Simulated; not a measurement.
# Ti3AlC: geometry relaxation

System: Ti3AlC (5 atoms in the cell).
Method: DFT PBE, scalar-relativistic, plane waves, PAW, no spin polarisation.

The structure derives from a Materials Project entry. It belongs to a series of runs on one base structure; here: cell and atoms relaxed tightly for response. Figures and captions count atoms from 1; the log counts them from 0 in places.

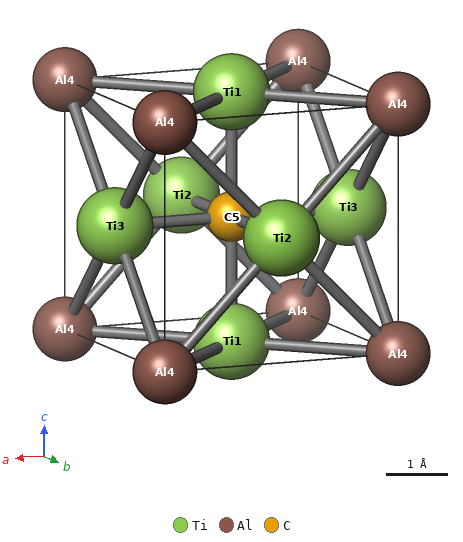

The structure as given in the input (ball-and-stick view of the cell of the calculation, seen at an oblique angle; atoms are numbered from 1 in the order of the input).

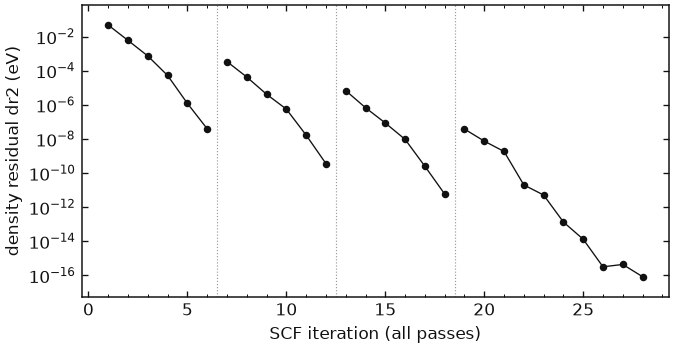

Convergence of the self-consistent field: density residual dr2 against the SCF iteration. The dotted lines part the SCF passes of the relaxation: geometry steps, rejected trials and re-solves on a re-selected basis. The passes take 6, 6, 6 and 10 iterations.

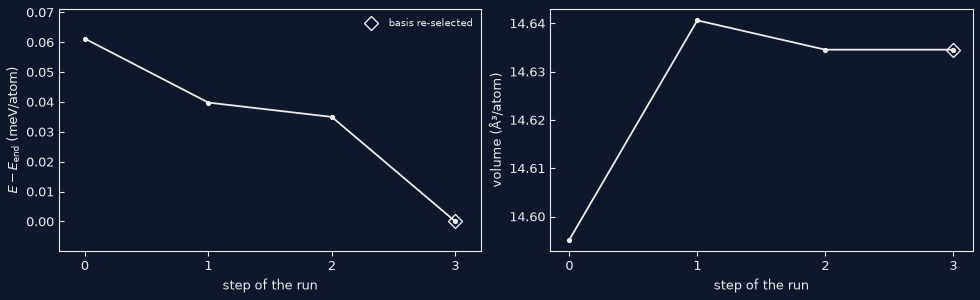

Progress of the relaxation, step by step (the first geometry is step 0 here and step 1 in the log). The atoms keep their places relative to the cell (all moves are under 0.005 Å). The volume changes by +0.3 %, with a = b = c 4.179 → 4.183 Å (+0.1 %). The space group stays Pm-3m (No. 221). The energy falls by next to nothing (0.0 meV per atom) in 2 geometry steps. All forces vanish by symmetry, so only the cell relaxes. The pressure goes from 0.41 to 0.00 GPa. A last SCF at the same geometry on a re-selected plane-wave basis shifts the energy by next to nothing (0.0 meV per atom).

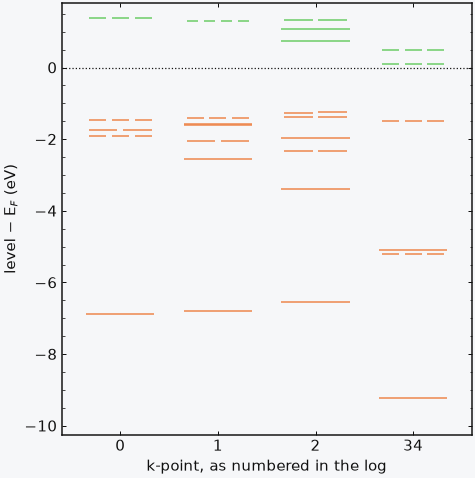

Kohn–Sham levels near the Fermi level (dotted) at the few k-points that the log prints; levels within 0.02 eV of each other stand side by side. The system is metallic on the full mesh.

The input that produced these results follows, with the program's output.

## The input
```yaml
crystal:
  lattice:
    - [4.1788797186, 0.0, 0.0]
    - [0.0, 4.1788797186, 0.0]
    - [0.0, 0.0, 4.1788797186]
  atoms:
    - { symbol: Ti, position: [0.5, 0.5, 0.0] }
    - { symbol: Ti, position: [0.5, 0.0, 0.5] }
    - { symbol: Ti, position: [0.0, 0.5, 0.5] }
    - { symbol: Al, position: [0.0, 0.0, 0.0] }
    - { symbol: C, position: [0.5, 0.5, 0.5] }
basis:
  ecutwfc: 420
kpoints:
  mp_grid: { grid: [8, 8, 8] }
hamiltonian:
  xc: pbe
scf:
  occupations: { method: fermi_dirac, width: 0.15 }
output:
  forces: true
  stress: true
  eigenvalues: true
relax:
  adjacent_minimum: "off"
  f_tol: 0.001
  max_steps: 60
  cell: { stress_tol: 0.01 }
```

Run as:
```bash
dft run input.yaml --threads 1 --pin off --max-ram 3072MiB --backend cpu --events-out ev --progress --plain --runs-dir out
```

## Log
```
band count auto-derived: 28 (N_el = 43.0; filled up to band 22; 27 by the electrons, moments and atoms)
Engine: dft, x86_64-unknown-linux-gnu
Pseudopotentials: kind: paw
Pseudopotential: Ti, paw, valence charge 12, recommended cutoff 420 eV (normal), Ti.paw
Pseudopotential: Al, paw, valence charge 3, recommended cutoff 420 eV (normal), Al.paw
Pseudopotential: C, paw, valence charge 4, recommended cutoff 420 eV (normal), C.paw
Functional definition: PBE
  parameter kappa = 0.804
  parameter beta = 0.06672455060314922
  exchange = pbe_x(kappa = kappa, mu = beta*pi^2/3)
  correlation = pbe_c(beta = beta)
Crystal: 5 atoms, lattice volume = 72.976 Å³
Basis set: ecut = 420 eV, 1365 PW (Γ), exchange–correlation on 60×60×60 points (8 copies of the dense FFT grid, shifted against one another)
Bands: 28, of which v1, the nominal top of the filled ones, is band 22 counted from 1 (21 counted from 0)
Symmetry: 48 space group operations
Space group: Pm-3m (ITA 221), of the structure as read, at distance tolerance 4.2e-5 Å
k-points: 35 of 512
Non-local potential: Ti, projectors of the file, l = 0: 3, l = 1: 2, l = 2: 3, l = 3: 1
Non-local potential: Al, projectors of the file, l = 0: 2, l = 1: 2, l = 2: 1
Non-local potential: C, projectors of the file, l = 0: 2, l = 1: 2, l = 2: 1
PAW form: soft (Blöchl's): semilocal exchange-correlation on the pseudo side does not see the compensation charge
PAW one-centre angular grid: Ti, 590 points (default); XC on 64 Gauss nodes
PAW one-centre angular grid: Al, 110 points (default); XC on 64 Gauss nodes
PAW one-centre angular grid: C, 110 points (default); XC on 64 Gauss nodes
Initial density: superposition of atomic densities (neutral atoms: chi_scale 0, normalization atom), corrected by the library's trained network
Initial wavefunctions: pseudopotential atomic-orbital guess
Functional: x = pbe(κ = 0.804, μ = 0.2195149727645171), c = pbe(β = 0.06672455060314922)
SCF iter   1: F=—  HF=-8290.595889 eV  |F-HF|=—  |Δ(HF+E_count)|=         —  Δρ=6.41e-3  dr2=4.69e-2  ethr=1.77e-3  ⟨swp⟩=4.9  Hψ=3978  notcnv=0
preconditioner: auto → Kerker (q_TF=auto, 2.498 Å⁻¹)  [metal: Δε(μ)=0.021 eV  Ē_g=4.773 eV  σ=0.150 eV  W_gap=0.03  n_scr=18 (ndim 8)  ℏωp=18.9 eV  f_vac=0.000  D(μ)=3.30/eV (n_scr^D=26)]
SCF iter   2: F=—  HF=-8290.586596 eV  |F-HF|=—  |Δ(HF+E_count)|=   9.29e-3  Δρ=2.09e-3  dr2=5.91e-3  ethr=1.09e-4  ⟨swp⟩=2.0  Hψ=1323  notcnv=0
SCF iter   3: F=—  HF=-8290.585404 eV  |F-HF|=—  |Δ(HF+E_count)|=   1.19e-3  Δρ=7.27e-4  dr2=7.22e-4  ethr=1.37e-5  ⟨swp⟩=2.0  Hψ=1110  notcnv=0
SCF iter   4: F=—  HF=-8290.585238 eV  |F-HF|=—  |Δ(HF+E_count)|=   1.65e-4  Δρ=2.10e-4  dr2=5.22e-5  ethr=1.68e-6  ⟨swp⟩=2.0  Hψ=1224  notcnv=0
SCF iter   5: F=—  HF=-8290.585045 eV  |F-HF|=—  |Δ(HF+E_count)|=   1.94e-4  Δρ=4.45e-5  dr2=1.20e-6  ethr=1.21e-7  ⟨swp⟩=2.0  Hψ=1278  notcnv=0
SCF iter   6: F=-8290.585045 eV  HF=-8290.585045 eV  |F-HF|=1.87e-8  |Δ(HF+E_count)|=   9.19e-8  Δρ=6.94e-6  dr2=3.92e-8  ethr=2.33e-10  ⟨swp⟩=6.1  Hψ=3887  notcnv=0
SCF 1 converged in 6 iterations: F = -8290.585045 eV  dr2 = 3.92e-8
  greatest PAW one-centre occupation: 0.999 electrons in one spin orbital (limit 2), on the Ti atom at site 2 (counted from 0), in its partial waves of l = 0
relax step   1: F+E_penalty+E_count = -8290.58504479 eV  Δ(F+E_penalty+E_count) = +0.000e0 eV  max|allowed force component| = 3.610e-29 eV/Å  Δτ_max = 0.0000 Å  P = +0.410 GPa  Ω = 72.976 Å³  (6 SCF iters, dr2 threshold 1.00e-7 eV, accepted)
Crystal: 5 atoms, lattice volume = 73.203 Å³
Initial density: handed on by an earlier stage of this run
Initial wavefunctions: those handed on with the density
iter 1 solved again at ethr=8.14e-7 eV; its pass at ethr=3.10e-3 eV (dr2=3.50e-4 eV) is discarded
SCF iter   1: F=—  HF=-8290.585407 eV  |F-HF|=—  |Δ(HF+E_count)|=         —  Δρ=5.15e-4  dr2=3.39e-4  ethr=8.14e-7  ⟨swp⟩=2.3  Hψ=5214  notcnv=0
preconditioner: auto → Kerker (q_TF=auto, 2.497 Å⁻¹)  [metal: Δε(μ)=0.041 eV  Ē_g=4.817 eV  σ=0.150 eV  W_gap=0.07  n_scr=18 (ndim 8)  ℏωp=18.9 eV  f_vac=0.000  D(μ)=3.32/eV (n_scr^D=26)]
SCF iter   2: F=—  HF=-8290.585162 eV  |F-HF|=—  |Δ(HF+E_count)|=   2.46e-4  Δρ=1.53e-4  dr2=4.23e-5  ethr=7.89e-7  ⟨swp⟩=2.0  Hψ=1194  notcnv=0
SCF iter   3: F=—  HF=-8290.585153 eV  |F-HF|=—  |Δ(HF+E_count)|=   8.67e-6  Δρ=4.79e-5  dr2=4.14e-6  ethr=9.83e-8  ⟨swp⟩=2.0  Hψ=1199  notcnv=0
SCF iter   4: F=—  HF=-8290.585152 eV  |F-HF|=—  |Δ(HF+E_count)|=   1.06e-6  Δρ=2.09e-5  dr2=5.55e-7  ethr=9.62e-9  ⟨swp⟩=2.0  Hψ=1214  notcnv=0
iter 5 did not close the SCF: its close was put off for the readings that it lacked (scf_convergence_deferred on its scf_iter line)
SCF iter   5: F=-8290.585152 eV  HF=-8290.585152 eV  |F-HF|=9.26e-9  |Δ(HF+E_count)|=   1.80e-7  Δρ=5.14e-6  dr2=1.66e-8  ethr=1.29e-9  ⟨swp⟩=2.0  Hψ=1318  notcnv=0
SCF iter   6: F=-8290.585152 eV  HF=-8290.585152 eV  |F-HF|=1.69e-10  |Δ(HF+E_count)|=   2.08e-9  Δρ=6.67e-7  dr2=3.58e-10  ethr=3.85e-11  ⟨swp⟩=1.0  Hψ=3276  notcnv=0
SCF 2 converged in 6 iterations: F = -8290.585152 eV  dr2 = 3.58e-10
relax step   2: F+E_penalty+E_count = -8290.58515171 eV  Δ(F+E_penalty+E_count) = -1.069e-4 eV  max|allowed force component| = 6.265e-30 eV/Å  Δτ_max = 0.0000 Å  P = -0.063 GPa  Ω = 73.203 Å³  energy of the carried Pulay correction = -1.384e-4 eV  (6 SCF iters, dr2 threshold 4.20e-7 eV, accepted)
Crystal: 5 atoms, lattice volume = 73.173 Å³
iter 1 solved again at ethr=1.62e-8 eV; its pass at ethr=3.10e-3 eV (dr2=6.97e-6 eV) is discarded
SCF iter   1: F=—  HF=-8290.585359 eV  |F-HF|=—  |Δ(HF+E_count)|=         —  Δρ=7.28e-5  dr2=6.74e-6  ethr=1.62e-8  ⟨swp⟩=2.3  Hψ=5074  notcnv=0
preconditioner: auto → Kerker (q_TF=auto, 2.497 Å⁻¹)  [metal: Δε(μ)=0.042 eV  Ē_g=4.823 eV  σ=0.150 eV  W_gap=0.07  n_scr=18 (ndim 8)  ℏωp=18.9 eV  f_vac=0.000  D(μ)=3.31/eV (n_scr^D=26)]
SCF iter   2: F=—  HF=-8290.585176 eV  |F-HF|=—  |Δ(HF+E_count)|=   1.82e-4  Δρ=1.92e-5  dr2=6.73e-7  ethr=1.57e-8  ⟨swp⟩=2.0  Hψ=1229  notcnv=0
SCF iter   3: F=—  HF=-8290.585176 eV  |F-HF|=—  |Δ(HF+E_count)|=   1.33e-7  Δρ=6.69e-6  dr2=8.53e-8  ethr=1.56e-9  ⟨swp⟩=2.0  Hψ=1198  notcnv=0
iter 4 did not close the SCF: its close was put off for the readings that it lacked (scf_convergence_deferred on its scf_iter line)
SCF iter   4: F=-8290.585176 eV  HF=-8290.585176 eV  |F-HF|=6.98e-9  |Δ(HF+E_count)|=   2.14e-8  Δρ=2.79e-6  dr2=9.38e-9  ethr=1.98e-10  ⟨swp⟩=2.0  Hψ=1232  notcnv=0
iter 5 did not close the SCF: its close was put off for the readings that it lacked (scf_convergence_deferred on its scf_iter line)
SCF iter   5: F=-8290.585176 eV  HF=-8290.585176 eV  |F-HF|=1.16e-10  |Δ(HF+E_count)|=   3.05e-9  Δρ=6.66e-7  dr2=2.49e-10  ethr=2.18e-11  ⟨swp⟩=2.0  Hψ=1308  notcnv=0
SCF iter   6: F=-8290.585176 eV  HF=-8290.585176 eV  |F-HF|=1.82e-12  |Δ(HF+E_count)|=  2.36e-11  Δρ=1.01e-7  dr2=5.88e-12  ethr=1.00e-12  ⟨swp⟩=1.7  Hψ=3056  notcnv=0
SCF 3 converged in 6 iterations: F = -8290.585176 eV  dr2 = 5.88e-12
relax step   3: F+E_penalty+E_count = -8290.58517617 eV  Δ(F+E_penalty+E_count) = -2.447e-5 eV  max|allowed force component| = 5.004e-30 eV/Å  Δτ_max = 0.0000 Å  P = -0.000 GPa  Ω = 73.173 Å³  energy of the carried Pulay correction = -1.199e-4 eV  (6 SCF iters, dr2 threshold 9.94e-9 eV, accepted)
Initial wavefunctions: pseudopotential atomic-orbital guess (no wavefunctions were taken with the density)
iter 1 solved again at ethr=8.62e-9 eV; its pass at ethr=3.10e-3 eV (dr2=3.71e-6 eV) is discarded
SCF iter   1: F=—  HF=-8290.585532 eV  |F-HF|=—  |Δ(HF+E_count)|=         —  Δρ=1.24e-5  dr2=3.77e-8  ethr=8.62e-9  ⟨swp⟩=3.4  Hψ=6714  notcnv=0
preconditioner: auto → Kerker (q_TF=auto, 2.497 Å⁻¹)  [metal: Δε(μ)=0.042 eV  Ē_g=4.822 eV  σ=0.150 eV  W_gap=0.07  n_scr=18 (ndim 8)  ℏωp=18.9 eV  f_vac=0.000  D(μ)=3.31/eV (n_scr^D=26)]
SCF iter   2: F=—  HF=-8290.585351 eV  |F-HF|=—  |Δ(HF+E_count)|=   1.81e-4  Δρ=4.97e-6  dr2=7.39e-9  ethr=8.77e-11  ⟨swp⟩=2.6  Hψ=1887  notcnv=0
SCF iter   3: F=—  HF=-8290.585351 eV  |F-HF|=—  |Δ(HF+E_count)|=   2.24e-9  Δρ=2.88e-6  dr2=1.83e-9  ethr=1.72e-11  ⟨swp⟩=2.0  Hψ=1072  notcnv=0
SCF iter   4: F=—  HF=-8290.585351 eV  |F-HF|=—  |Δ(HF+E_count)|=   1.41e-9  Δρ=2.25e-7  dr2=2.00e-11  ethr=4.26e-12  ⟨swp⟩=2.0  Hψ=1291  notcnv=0
SCF iter   5: F=—  HF=-8290.585351 eV  |F-HF|=—  |Δ(HF+E_count)|=    0.00e0  Δρ=9.40e-8  dr2=5.11e-12  ethr=1.00e-12  ⟨swp⟩=1.0  Hψ=980  notcnv=0
iter 6 did not close the SCF: its close was put off for the readings that it lacked (scf_convergence_deferred on its scf_iter line)
SCF iter   6: F=-8290.585351 eV  HF=-8290.585351 eV  |F-HF|=0.00e0  |Δ(HF+E_count)|=    0.00e0  Δρ=2.25e-8  dr2=1.34e-13  ethr=1.00e-12  ⟨swp⟩=1.0  Hψ=980  notcnv=0
iter 7 did not close the SCF: its close was put off for the readings that it lacked (scf_convergence_deferred on its scf_iter line)
SCF iter   7: F=-8290.585351 eV  HF=-8290.585351 eV  |F-HF|=1.82e-12  |Δ(HF+E_count)|=  1.82e-12  Δρ=4.02e-9  dr2=1.31e-14  ethr=1.00e-12  ⟨swp⟩=1.0  Hψ=980  notcnv=0
iter 8 did not close the SCF: its close was put off for the readings that it lacked (scf_convergence_deferred on its scf_iter line)
SCF iter   8: F=-8290.585351 eV  HF=-8290.585351 eV  |F-HF|=1.82e-12  |Δ(HF+E_count)|=    0.00e0  Δρ=1.23e-9  dr2=3.18e-16  ethr=1.00e-12  ⟨swp⟩=1.0  Hψ=980  notcnv=0
iter 9 did not close the SCF: its close was put off for the readings that it lacked (scf_convergence_deferred on its scf_iter line)
SCF iter   9: F=-8290.585351 eV  HF=-8290.585351 eV  |F-HF|=1.82e-12  |Δ(HF+E_count)|=    0.00e0  Δρ=7.19e-10  dr2=4.37e-16  ethr=1.00e-12  ⟨swp⟩=1.0  Hψ=980  notcnv=0
SCF iter  10: F=-8290.585351 eV  HF=-8290.585351 eV  |F-HF|=1.82e-12  |Δ(HF+E_count)|=  1.82e-12  Δρ=3.05e-10  dr2=8.37e-17  ethr=1.00e-12  ⟨swp⟩=2.0  Hψ=2203  notcnv=0
SCF 4 converged in 10 iterations: F = -8290.585351 eV  dr2 = 8.37e-17
relax step   4: F+E_penalty+E_count = -8290.58535122 eV  Δ(F+E_penalty+E_count) = -1.750e-4 eV  max|allowed force component| = 1.216e-29 eV/Å  Δτ_max = 0.0000 Å  P = +0.001 GPa  Ω = 73.173 Å³  stress off target by 8.59e-4 GPa  SCF on the basis re-selected at this cell (its energy is not comparable with the rows above)  (10 SCF iters)
basis re-selected at this cell: Δ(F+E_penalty+E_count) = -1.750e-4 eV, ΔP = +0.001 GPa vs the last step (what re-selecting the basis moved, of the pressure what is left beyond the Pulay correction that the steps carried, after the strain that the cell walked since its last selection, with what the two solves' SCF thresholds leave and, on support functions, any second-order correction that the steps lacked; it is no measure of the basis error at this ecutwfc). This SCF's stress stands 8.59e-4 GPa from its target on what of the cell is left free (relax.cell.stress_tol is 1.00e-2 GPa) and its largest allowed force component is 1.22e-29 eV/Å (relax.f_tol is 1.00e-3 eV/Å): within both
SCF converged after 10 iterations
Free energy (F): -8290.585351 eV
Harris-Foulkes:  -8290.585351 eV  (|F-HF|=1.82e-12)
Internal energy: -8290.330019 eV  (E = F + TS)
E sigma→0 (E₀):  -8290.457685 eV
Entropy (-TS):   -0.255332 eV (-51.066 meV/atom)
Fermi energy:    12.231802 eV
--- Per-component energies (eV) ---
  E_band       = -479.868202
  E_kinetic    = 931.025775
  E_local      = -3096.927661  (includes V_loc(G=0)·N_el)
  E_nonlocal   = 59.252276
  E_hartree    = 1302.653727
  E_xc         = -382.204364
  E_vxc        = -457.111772  (∫ρ·V_xc dr)
  E_paw        = -3708.498213  (= ΣΔE_a)
  E_vpaw       = -521.414689  (= ΣTr[D̂ρ^β])
  E_aug_tail   = 0.000416  (compensation charges beyond the density's cutoff)
  E_ewald      = -3395.631975
  E_smearing   = -0.255332  (= −TS)
  E_closure    = -0.000000  (closes the sum)
  Σ components = -8290.585351   (vs F -8290.585351, Δ=0.00e0)
--- Forces (eV/Å), atoms counted from 1 ---
  atom   1  Ti     0.00000000    -0.00000000    -0.00000000
  atom   2  Ti     0.00000000    -0.00000000     0.00000000
  atom   3  Ti    -0.00000000    -0.00000000     0.00000000
  atom   4  Al    -0.00000000     0.00000000    -0.00000000
  atom   5  C      0.00000000     0.00000000    -0.00000000
  max |Σ_I F_I| component: 2.86e-29 eV/Å
--- Stress (GPa, compression-positive) ---
        0.000859       0.000000       0.000000
        0.000000       0.000859       0.000000
        0.000000       0.000000       0.000859
  P = ⅓ Tr σ = 0.0009 GPa (0.009 kbar)
--- Band table (eV; the first three rows and the last of 35) ---
  k-point 0: bands = ["-44.6804", "-44.5734", "-44.5734", "-21.1202", "-21.1202", "-21.1202", "-20.8823", "-20.8823", "-20.8823", "-20.7036", "-20.7036", "-20.7036", "0.4505", "5.3434", "10.3279", "10.3279", "10.3279", "10.4832", "10.4832", "10.7759", "10.7759", "10.7759", "13.6190", "13.6190", "13.6190", "14.3701", "14.3701", "14.6153"]
  k-point 1: bands = ["-44.6767", "-44.5770", "-44.5734", "-21.1112", "-21.1112", "-21.1067", "-20.8851", "-20.8851", "-20.8834", "-20.7208", "-20.7100", "-20.7100", "0.5524", "5.4382", "9.6830", "10.1684", "10.1684", "10.6135", "10.6576", "10.8302", "10.8346", "10.8346", "13.5326", "13.5339", "13.5441", "13.5441", "14.3762", "14.9856"]
  k-point 2: bands = ["-44.6667", "-44.5871", "-44.5733", "-21.0869", "-21.0869", "-21.0679", "-20.8940", "-20.8940", "-20.8860", "-20.7687", "-20.7259", "-20.7259", "0.8203", "5.6729", "8.8407", "9.9108", "9.9108", "10.2720", "10.8406", "10.8406", "10.9740", "10.9765", "12.9792", "13.3097", "13.5550", "13.5550", "14.3785", "14.8643"]
  k-point 34: bands = ["-44.6085", "-44.6085", "-44.6085", "-21.3094", "-21.0905", "-21.0905", "-21.0905", "-20.7549", "-20.7549", "-20.7549", "-20.6636", "-20.6636", "3.0182", "7.0316", "7.0316", "7.0316", "7.1251", "10.7310", "10.7310", "10.7310", "12.3373", "12.3373", "12.3373", "12.7133", "12.7133", "12.7133", "14.0894", "14.0894"]
--- Relaxed structure (3 steps of the walk, 3 accepted, 1 SCFs on fresh bases) ---
  F+E_penalty+E_count = -8290.58535122 eV   max|allowed force component| = 1.216e-29 eV/Å   (the final SCF, on the basis selected at the relaxed cell)
  cell:  # Å, volume = 73.1727 Å³
    - [4.1826326448516395, -5.140828627596137e-34, -4.012354050806741e-35]
    - [-5.140828627596137e-34, 4.1826326448516395, 0.0]
    - [-4.012354050806741e-35, 0.0, 4.1826326448516395]
  atoms:
    - { symbol: Ti, position: [0.5, 0.5, 2.7004236846912943e-38] }
    - { symbol: Ti, position: [0.5, 2.700423684618996e-38, 0.5] }
    - { symbol: Ti, position: [4.800753218399921e-38, 0.5, 0.5] }
    - { symbol: Al, position: [4.800753217090322e-38, -3.000470762313341e-39, -1.3802165499725213e-37] }
    - { symbol: C, position: [0.5, 0.5, 0.5] }
```

## Trajectory as extended XYZ (Å, eV, eV/Å), 4 frames, from step=1 to step=4
```
5
Lattice="4.1789 0.0000 0.0000 0.0000 4.1789 0.0000 0.0000 0.0000 4.1789" Properties=species:S:1:pos:R:3:forces:R:3 step=1 energy=-8290.58504 pressure_GPa=0.41
Ti    2.0894    2.0894    0.0000    0.0000   0.0000   0.0000
Ti    2.0894    0.0000    2.0894    0.0000   0.0000   0.0000
Ti    0.0000    2.0894    2.0894    0.0000   0.0000   0.0000
Al    0.0000    0.0000    0.0000    0.0000   0.0000   0.0000
C     2.0894    2.0894    2.0894    0.0000   0.0000   0.0000
5
Lattice="4.1832 0.0000 0.0000 0.0000 4.1832 0.0000 0.0000 0.0000 4.1832" Properties=species:S:1:pos:R:3:forces:R:3 step=2 energy=-8290.58515 pressure_GPa=-0.06
Ti    2.0916    2.0916    0.0000    0.0000   0.0000   0.0000
Ti    2.0916    0.0000    2.0916    0.0000   0.0000   0.0000
Ti    0.0000    2.0916    2.0916    0.0000   0.0000   0.0000
Al    0.0000    0.0000    0.0000    0.0000   0.0000   0.0000
C     2.0916    2.0916    2.0916    0.0000   0.0000   0.0000
5
Lattice="4.1826 0.0000 0.0000 0.0000 4.1826 0.0000 0.0000 0.0000 4.1826" Properties=species:S:1:pos:R:3:forces:R:3 step=3 energy=-8290.58518 pressure_GPa=-0.00
Ti    2.0913    2.0913    0.0000    0.0000   0.0000   0.0000
Ti    2.0913    0.0000    2.0913    0.0000   0.0000   0.0000
Ti    0.0000    2.0913    2.0913    0.0000   0.0000   0.0000
Al    0.0000    0.0000    0.0000    0.0000   0.0000   0.0000
C     2.0913    2.0913    2.0913    0.0000   0.0000   0.0000
5
Lattice="4.1826 0.0000 0.0000 0.0000 4.1826 0.0000 0.0000 0.0000 4.1826" Properties=species:S:1:pos:R:3:forces:R:3 step=4 energy=-8290.58535 pressure_GPa=0.00
Ti    2.0913    2.0913    0.0000    0.0000   0.0000   0.0000
Ti    2.0913    0.0000    2.0913    0.0000   0.0000   0.0000
Ti    0.0000    2.0913    2.0913    0.0000   0.0000   0.0000
Al    0.0000    0.0000    0.0000    0.0000   0.0000   0.0000
C     2.0913    2.0913    2.0913    0.0000   0.0000   0.0000
```

## Key numbers

```json
{"quantity": "outcome", "value": "converged"}
{"quantity": "space group (tolerance 0.01 Å)", "value": "Pm-3m (221)"}
{"quantity": "electrons treated", "value": "43"}
{"quantity": "free energy", "value": "−8290.5854 eV"}
{"quantity": "Fermi energy", "value": "12.232 eV"}
{"quantity": "gap on the k-point mesh", "value": "none (metallic)"}
{"quantity": "pressure", "value": "0.00 GPa"}
{"quantity": "final volume", "value": "73.17 Å³"}
{"quantity": "largest force (length of the vector) at the end", "value": "under 0.001 eV/Å"}
{"quantity": "final cell", "value": "a = 4.183 Å, b = 4.183 Å, c = 4.183 Å, α = 90.00°, β = 90.00°, γ = 90.00°"}
{"quantity": "hardware", "value": "1 thread of AMD EPYC (Zen 3), 192 GiB of memory available, shared host"}
{"quantity": "wall time", "value": "18 s"}
{"quantity": "peak memory", "value": "0.42 GiB"}
```

Results for this metal are sensitive to the k-point mesh.
